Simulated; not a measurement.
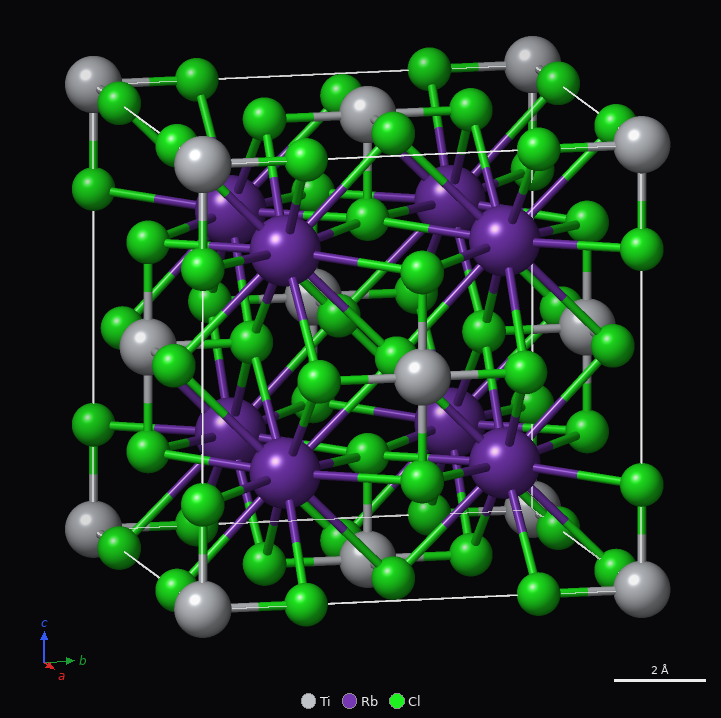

Ball-and-stick model, viewed slightly off an axis. Thin lines show the conventional unit cell, with boundary atoms drawn in all their periodic places.

Pairs joined by sticks: Cl–Rb up to 4.19 Å, Cl–Ti up to 2.97 Å (cut-off distances).

The composition is Rb$_{2}$TiCl$_{6}$.

Question: To which atoms is each Rb bonded?

Answer: Each Rb has twelve Cl in a cuboctahedral arrangement at about 3.6 Å.

Question: In how many dimensions do the bonds extend?

Answer: With all bonds counted the structure is a three-dimensional framework. Leaving out the bonds to Rb, what remains is separate TiCl6 groups.

About the cell: it is a structure as deposited in the Crystallography Open Database, scaled to 103.6 % of the listed volume, and it is unrelaxed. The program was used for an electronic-structure calculation on it.

Run time: the run behind this (9 atoms in its input) needed 59 s (wall time) on one thread (processor not recorded). The program was a development build.
